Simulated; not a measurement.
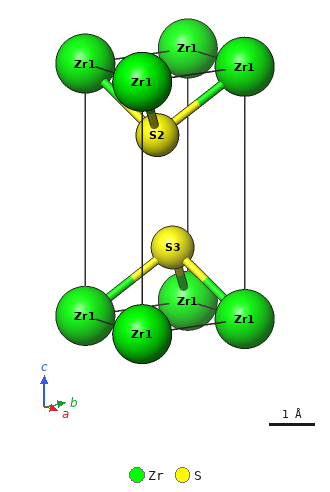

The structure as given in the input (ball-and-stick view of the cell of the calculation, seen slightly off an axis; atoms are numbered from 1 in the order of the input). Near neighbours in the crystal (not all of them lie inside the picture): Zr has 6 S at 2.56 Å; S has 3 Zr at 2.56 Å.

## What a change does: band-structure calculation on ZrS₂

System: ZrS₂ (P-3m1, 3 atoms in the cell).
Method of run A: DFT HSE06, scalar-relativistic, plane waves, PAW, no spin polarisation.

The structure derives from a Materials Project entry. Text and figures count atoms from 1; the logs count them from 0 in places.

### Input file, run A
```yaml
crystal:
  lattice:
    - [3.6346710733, 0.0, 0.0]
    - [-1.8173355366, 3.1477174839, 0.0]
    - [0.0, 0.0, 5.7209341532]
  atoms:
    - { symbol: Zr, position: [0.0, 0.0, 0.0] }
    - { symbol: S, position: [0.6666666667, 0.3333333333, 0.7446994449] }
    - { symbol: S, position: [0.3333333333, 0.6666666667, 0.2553005551] }
basis:
  ecutwfc: 420
kpoints:
  mp_grid: { grid: [6, 6, 4] }
  band_path:
    path:
      - [[0.0, 0.0, 0.0], [0.5, 0.0, 0.0], [0.33333333, 0.33333333, 0.0], [0.0, 0.0, 0.0], [0.0, 0.0, 0.5], [0.5, 0.0, 0.5], [0.33333333, 0.33333333, 0.5], [0.0, 0.0, 0.5]]
      - [[0.5, 0.0, 0.5], [0.5, 0.0, 0.0]]
      - [[0.33333333, 0.33333333, 0.5], [0.33333333, 0.33333333, 0.0]]
    npoints: 4
hamiltonian:
  xc: hse06
scf:
  occupations: { method: gaussian, width: 0.02 }
output:
  forces: true
  stress: true
  eigenvalues: true
  populations: true
  dos: { projected: true, de: 0.02 }
  bader: false
  write_density: true
  write_potential: true
  elf: true
  volumetric_format: npy
```

Command:
```bash
dft run input.yaml --threads 2 --pin off --max-ram 5120MiB --backend cpu --events-out ev --progress --plain --runs-dir out
```

Hardware: 2 threads of Arm Neoverse V1, 24 GiB of memory available, shared host.

### Output, shortened to warnings, some set-up lines, iterations and results (run A)
```
Warning: output.stress: scf.convergence.dr2_threshold = 1e-7 eV (the SCF's general default) is looser than the 3e-10 eV advised for a printed stress (1e-10 eV for each atom of the cell: 3). What an SCF threshold leaves in a stress goes as its square root, and in the free energy as the threshold itself, and one threshold admits the most on a small cell: of the crystals measured, under no hybrid …
Warning: output.stress: scf.exx.energy_threshold = 1e-6 eV is looser than the 3e-8 eV advised for a stress under a hybrid functional (1e-8 eV for each atom of the cell: 3). Every SCF of the exchange loop can meet its threshold on dr2 while the loop round them stops early: no threshold on dr2 bounds what that leaves in the stress. Set scf.exx.energy_threshold to 3e-8 eV or tighter. The threshold …
Basis set: ecut = 420 eV, 1255 PW (Γ), exchange–correlation on 50×50×80 points (8 copies of the dense FFT grid, shifted against one another)
Symmetry: 12 space group operations
k-points: 24 of 144
Initial density: superposition of atomic densities (neutral atoms: chi_scale 0, normalization atom), corrected by the library's trained network
[...]
SCF iter   1: F=—  HF=-5992.564130 eV  |F-HF|=—  |Δ(HF+E_count)|=         —  Δρ=1.63e-3  dr2=2.02e-3  ethr=1.77e-3  ⟨swp⟩=5.8  Hψ=1604  notcnv=0
SCF iter   2: F=—  HF=-5992.563997 eV  |F-HF|=—  |Δ(HF+E_count)|=   1.33e-4  Δρ=5.80e-4  dr2=2.77e-4  ethr=8.42e-6  ⟨swp⟩=4.3  Hψ=1199  notcnv=0  defer=4
SCF iter   3: F=-5992.564166 eV  HF=-5992.564078 eV  |F-HF|=8.81e-5  |Δ(HF+E_count)|=   8.12e-5  Δρ=3.15e-4  dr2=2.88e-5  ethr=1.15e-6  ⟨swp⟩=3.2  Hψ=820  notcnv=0  defer=2
SCF 1 stopped early in 3 iterations: F = -5992.564166 eV  dr2 = 2.88e-5
SCF iter   1: F=—  HF=-5996.266452 eV  |F-HF|=—  |Δ(HF+E_count)|=         —  Δρ=8.86e-3  dr2=1.47e-1  ethr=1.20e-6  ⟨swp⟩=8.1  Hψ=2035  notcnv=0
[... 8 lines ...]
SCF iter   2: F=—  HF=-5996.238643 eV  |F-HF|=—  |Δ(HF+E_count)|=   8.08e-8  Δρ=1.33e-5  dr2=7.59e-8  ethr=1.88e-9  ⟨swp⟩=3.1  Hψ=941  notcnv=0
SCF iter   3: F=—  HF=-5996.238643 eV  |F-HF|=—  |Δ(HF+E_count)|=   1.78e-7  Δρ=3.89e-6  dr2=8.53e-9  ethr=2.25e-10  ⟨swp⟩=3.7  Hψ=1017  notcnv=0
SCF iter   4: F=—  HF=-5996.238643 eV  |F-HF|=—  |Δ(HF+E_count)|=   1.93e-9  Δρ=5.70e-7  dr2=9.39e-10  ethr=3.01e-11  ⟨swp⟩=3.0  Hψ=901  notcnv=0
SCF iter   5: F=-5996.238643 eV  HF=-5996.238643 eV  |F-HF|=5.84e-10  |Δ(HF+E_count)|=   5.00e-9  Δρ=7.39e-7  dr2=7.03e-10  ethr=1.61e-12  ⟨swp⟩=4.4  Hψ=1133  notcnv=0
SCF 3 converged in 5 iterations: F = -5996.238643 eV  dr2 = 7.03e-10
  Residual-converged pass: ⟨swp⟩=2.2  Hψ=675  notcnv=0  max |occ|·‖R‖ = 5.4e-7 eV (tolerance 5.4e-7 eV)  dr2=7.04e-10  dr2_onsite=9.10e-12  max |Δocc| = 0.0e0
hybrid outer 2: dexx = +2.560e-7 eV, tail = 4.13e-9 eV, Δε = 7.47e-4 eV (about 1.51e-5 eV left of the loop's levels), ΔF = 3.96e-3 eV/Å (tail 3.16e-4)
NSCF: frozen V_eff on 39 k-points
hybrid SCF converged: 2 outer / 12 inner (+3 warm-up), last move |dexx| = 2.56e-7 eV, tail = 4.13e-9 eV
Stability not checked: this state was not tested for a lower state beside it, because the functional holds exact exchange (a hybrid, or Hartree-Fock), whose exchange loop this test does not read (fock_operator; see scf.lower_state_search)
Free energy (F): -5996.238643 eV
Frozen-core exchange: fock
Harris-Foulkes:  -5996.238643 eV  (|F-HF|=5.84e-10)
Internal energy: -5996.238643 eV  (E = F + TS)
E sigma→0 (E₀):  -5996.238643 eV
Fermi energy:    8.028509 eV
--- Per-component energies (eV) ---
  E_band       = -191.529524
  E_kinetic    = 546.419015
  E_local      = -1217.009492  (includes V_loc(G=0)·N_el)
  E_nonlocal   = 133.044022
  E_hartree    = 418.805167
  E_xc         = -286.825502
  E_vxc        = -293.948149  (∫ρ·V_xc dr)
  E_exx        = -54.175836  (= α·E_x^exact, valence–valence)
  E_paw        = -4173.066334  (= ΣΔE_a)
  E_vpaw       = -89.294424  (= ΣTr[D̂ρ^β])
  E_aug_tail   = 0.000026  (compensation charges beyond the density's cutoff)
  E_ewald      = -1362.848913
  E_core_change = -0.580796  (= ΣΔE_core)
  E_smearing   = -0.000000  (= −TS)
  E_closure    = -0.000000  (closes the sum)
  Σ components = -5996.238643   (vs F -5996.238643, Δ=0.00e0)
--- Forces (eV/Å), atoms counted from 1 ---
  atom   1  Zr     0.00000000     0.00000000     0.00000000
  atom   2  S     -0.00000000    -0.00000000     0.26495918
  atom   3  S      0.00000000     0.00000000    -0.26495918
  max |Σ_I F_I| component: 2.63e-31 eV/Å
--- Stress (GPa, compression-positive) ---
        1.821214      -0.000000       0.000000
       -0.000000       1.821214      -0.000000
        0.000000      -0.000000       1.309396
  P = ⅓ Tr σ = 1.6506 GPa (16.506 kbar)
--- Löwdin populations: 3 sites ---
  site symbol       q [e]
     0     Zr     11.0742
     1      S      6.3880
     2      S      6.3880
  spilling = 0.006243 (of n_electrons = 24.000000)
```

Run B used a changed input.

### The two runs side by side

```tsv
quantity	run A	run B
outcome	converged	converged
free energy per atom (eV)	−1998.7462	−1998.7808
gap on the mesh (eV)	1.42	2.09
pressure (GPa)	1.65	1.62
largest force (eV/Å)	0.265	0.263
SCF iterations	15	17
irreducible k-points	24	24
plane waves at Γ	1255	1255
wall time (shared host)	4.6 min	4.6 min
```

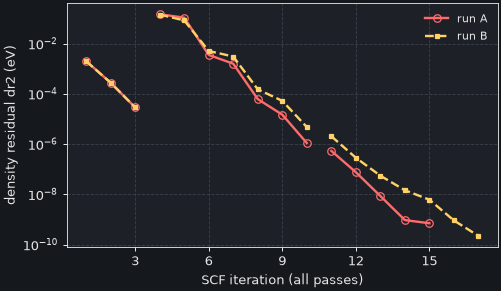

Convergence of the two runs: density residual dr2 against the SCF iteration. A break in a curve parts two SCF passes. Run A takes 15 iterations in all, and run B takes 17.

Which change of the input explains these differences?

The change (lines with − go, lines with + come):
```diff
-  xc: hse06
+  xc: pbe0
```

The total energies belong to different methods, so their difference says nothing on which is more stable or more accurate. The gap on the mesh goes from 1.42 to 2.09 eV. The functional changes from HSE06 to PBE0. The SCF takes 17 iterations against 15.

### Output, shortened to warnings, some set-up lines, iterations and results (run B)
```
Warning: output.stress: scf.convergence.dr2_threshold = 1e-7 eV (the SCF's general default) is looser than the 3e-10 eV advised for a printed stress (1e-10 eV for each atom of the cell: 3). What an SCF threshold leaves in a stress goes as its square root, and in the free energy as the threshold itself, and one threshold admits the most on a small cell: of the crystals measured, under no hybrid …
Warning: output.stress: scf.exx.energy_threshold = 1e-6 eV is looser than the 3e-8 eV advised for a stress under a hybrid functional (1e-8 eV for each atom of the cell: 3). Every SCF of the exchange loop can meet its threshold on dr2 while the loop round them stops early: no threshold on dr2 bounds what that leaves in the stress. Set scf.exx.energy_threshold to 3e-8 eV or tighter. The threshold …
Basis set: ecut = 420 eV, 1255 PW (Γ), exchange–correlation on 50×50×80 points (8 copies of the dense FFT grid, shifted against one another)
Symmetry: 12 space group operations
k-points: 24 of 144
Initial density: superposition of atomic densities (neutral atoms: chi_scale 0, normalization atom), corrected by the library's trained network
[...]
SCF iter   1: F=—  HF=-5992.564251 eV  |F-HF|=—  |Δ(HF+E_count)|=         —  Δρ=1.61e-3  dr2=1.98e-3  ethr=1.77e-3  ⟨swp⟩=5.8  Hψ=1604  notcnv=0
SCF iter   2: F=—  HF=-5992.564131 eV  |F-HF|=—  |Δ(HF+E_count)|=   1.21e-4  Δρ=5.79e-4  dr2=2.78e-4  ethr=8.26e-6  ⟨swp⟩=4.3  Hψ=1199  notcnv=0  defer=4
SCF iter   3: F=-5992.564300 eV  HF=-5992.564212 eV  |F-HF|=8.85e-5  |Δ(HF+E_count)|=   8.10e-5  Δρ=3.15e-4  dr2=2.88e-5  ethr=1.16e-6  ⟨swp⟩=3.2  Hψ=820  notcnv=0  defer=2
SCF 1 stopped early in 3 iterations: F = -5992.564300 eV  dr2 = 2.88e-5
SCF iter   1: F=—  HF=-5996.364776 eV  |F-HF|=—  |Δ(HF+E_count)|=         —  Δρ=8.77e-3  dr2=1.43e-1  ethr=1.20e-6  ⟨swp⟩=8.1  Hψ=2032  notcnv=0
[... 10 lines ...]
SCF iter   4: F=—  HF=-5996.342469 eV  |F-HF|=—  |Δ(HF+E_count)|=   1.41e-8  Δρ=1.16e-6  dr2=1.45e-8  ethr=1.70e-10  ⟨swp⟩=3.0  Hψ=850  notcnv=0
SCF iter   5: F=—  HF=-5996.342469 eV  |F-HF|=—  |Δ(HF+E_count)|=   6.94e-8  Δρ=2.56e-6  dr2=6.07e-9  ethr=2.73e-12  ⟨swp⟩=4.6  Hψ=1318  notcnv=0
SCF iter   6: F=—  HF=-5996.342469 eV  |F-HF|=—  |Δ(HF+E_count)|=   1.53e-9  Δρ=2.04e-7  dr2=9.07e-10  ethr=2.73e-12  ⟨swp⟩=4.0  Hψ=930  notcnv=0
SCF iter   7: F=-5996.342469 eV  HF=-5996.342469 eV  |F-HF|=6.09e-11  |Δ(HF+E_count)|=   4.55e-9  Δρ=5.87e-7  dr2=2.20e-10  ethr=1.00e-12  ⟨swp⟩=4.2  Hψ=1067  notcnv=0
SCF 3 converged in 7 iterations: F = -5996.342469 eV  dr2 = 2.20e-10
  Residual-converged pass: ⟨swp⟩=2.2  Hψ=680  notcnv=0  max |occ|·‖R‖ = 5.2e-7 eV (tolerance 5.4e-7 eV)  dr2=2.20e-10  dr2_onsite=4.12e-12  max |Δocc| = 0.0e0
hybrid outer 2: dexx = +1.665e-6 eV, tail = 5.49e-9 eV, Δε = 7.57e-4 eV (about 1.30e-5 eV left of the loop's levels), ΔF = 9.09e-3 eV/Å (tail 6.71e-4)
NSCF: frozen V_eff on 39 k-points
hybrid SCF converged: 2 outer / 14 inner (+3 warm-up), last move |dexx| = 1.67e-6 eV, tail = 5.49e-9 eV
Stability not checked: this state was not tested for a lower state beside it, because the functional holds exact exchange (a hybrid, or Hartree-Fock), whose exchange loop this test does not read (fock_operator; see scf.lower_state_search)
Free energy (F): -5996.342470 eV
Frozen-core exchange: fock
Harris-Foulkes:  -5996.342470 eV  (|F-HF|=6.09e-11)
Internal energy: -5996.342470 eV  (E = F + TS)
E sigma→0 (E₀):  -5996.342470 eV
Fermi energy:    8.024271 eV
--- Per-component energies (eV) ---
  E_band       = -201.558578
  E_kinetic    = 546.380715
  E_local      = -1216.613363  (includes V_loc(G=0)·N_el)
  E_nonlocal   = 132.951675
  E_hartree    = 418.490348
  E_xc         = -275.526255
  E_vxc        = -284.145538  (∫ρ·V_xc dr)
  E_exx        = -64.048701  (= α·E_x^exact, valence–valence)
  E_paw        = -4174.571037  (= ΣΔE_a)
  E_vpaw       = -89.015493  (= ΣTr[D̂ρ^β])
  E_aug_tail   = 0.000026  (compensation charges beyond the density's cutoff)
  E_ewald      = -1362.848913
  E_core_change = -0.556964  (= ΣΔE_core)
  E_smearing   = -0.000000  (= −TS)
  E_closure    = -0.000000  (closes the sum)
  Σ components = -5996.342470   (vs F -5996.342470, Δ=0.00e0)
--- Forces (eV/Å), atoms counted from 1 ---
  atom   1  Zr     0.00000000     0.00000000     0.00000000
  atom   2  S      0.00000000    -0.00000000     0.26330128
  atom   3  S     -0.00000000     0.00000000    -0.26330128
  max |Σ_I F_I| component: 9.25e-18 eV/Å
--- Stress (GPa, compression-positive) ---
        1.805607      -0.000000       0.000000
       -0.000000       1.805607      -0.000000
        0.000000      -0.000000       1.244657
  P = ⅓ Tr σ = 1.6186 GPa (16.186 kbar)
--- Löwdin populations: 3 sites ---
  site symbol       q [e]
     0     Zr     11.0636
     1      S      6.3927
     2      S      6.3927
  spilling = 0.006287 (of n_electrons = 24.000000)
```

For both runs: Warnings: the exchange loop's threshold is looser than advised for the stress; the SCF threshold is looser than advised for the printed stress.
